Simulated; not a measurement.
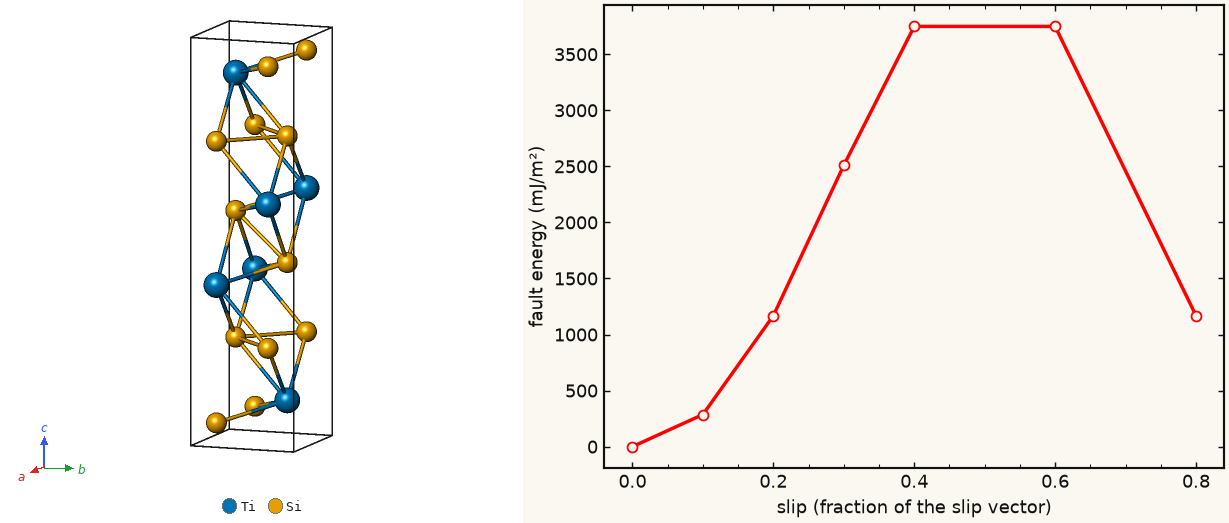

The figure shows the fault energy against slip for TiSi₂, space group Cmcm (No. 63). The cell is drawn beside the plot.

Starting cell:
```xyz
12
Lattice="-3.5170 0.0000 0.0000 0.0000 0.0000 -3.5556 0.0000 -13.3482 0.0000" Properties=species:S:1:pos:R:3 pbc="T T T"
Ti    0.0000   -5.3062   -0.8889
Ti   -1.7585  -11.9803   -0.8889
Ti   -3.5170   -8.0421   -2.6667
Ti   -1.7585   -1.3680   -2.6667
Si    0.0000   -0.8007   -0.8889
Si   -1.7585   -7.4748   -0.8889
Si    0.0000  -12.5475   -2.6667
Si   -1.7585   -5.8734   -2.6667
Si   -3.5170  -10.0074   -0.8889
Si   -1.7585   -3.3333   -0.8889
Si   -3.5170   -3.3408   -2.6667
Si   -1.7585  -10.0149   -2.6667
```

Method: rigid slide of a crystal across a plane by tilting cell vector c, one fault a cell, unrelaxed, by plane-wave density functional theory with PAW datasets, free energies less that of the undisturbed cell; scalar-relativistic. Level: PBEsol, no spin polarisation.

```json
{"setting": "wave cutoff", "value": "420 eV"}
{"setting": "k mesh", "value": "13×13×4"}
{"setting": "occupations", "value": "Gaussian"}
{"setting": "smearing width", "value": "0.15 eV"}
{"setting": "k shift", "value": "(0, 0, 0) (mesh steps)"}
{"setting": "start", "value": "relaxed"}
{"setting": "height of the cut", "value": "0 (fraction of cell vector c)"}
{"setting": "slip vector", "value": "(1, 0) (multiples of cell vectors a and b)"}
```

The points at slip 0.6 and 0.8 follow from computed ones by symmetry.

From this curve and the settings, what does the calculation give for the shear traction at the same points?

The shear traction goes from 0.00 GPa at slip 0.0 to −33.26 GPa at 0.8, not monotonically, with a high of 40.12 GPa at 0.3.

```json
{"slip (fraction of the slip vector)": "0.0", "shear traction (GPa)": "0.00"}
{"slip (fraction of the slip vector)": "0.1", "shear traction (GPa)": "16.49"}
{"slip (fraction of the slip vector)": "0.2", "shear traction (GPa)": "33.26"}
{"slip (fraction of the slip vector)": "0.3", "shear traction (GPa)": "40.12"}
{"slip (fraction of the slip vector)": "0.4", "shear traction (GPa)": "27.53"}
{"slip (fraction of the slip vector)": "0.6", "shear traction (GPa)": "-27.53"}
{"slip (fraction of the slip vector)": "0.8", "shear traction (GPa)": "-33.26"}
```

Cost: 5 of the runs behind this (PBEsol single point; inputs of 12 atoms) needed 32 to 44 s of wall time each (median 42 s), on 2 threads of Arm Neoverse V2. Launch command: `dft run input.yaml --threads 2 --pin off --max-ram 5120MiB --backend cpu --events-out ev --progress --plain --runs-dir out`. The hosts were shared with other jobs. The program was a development build.
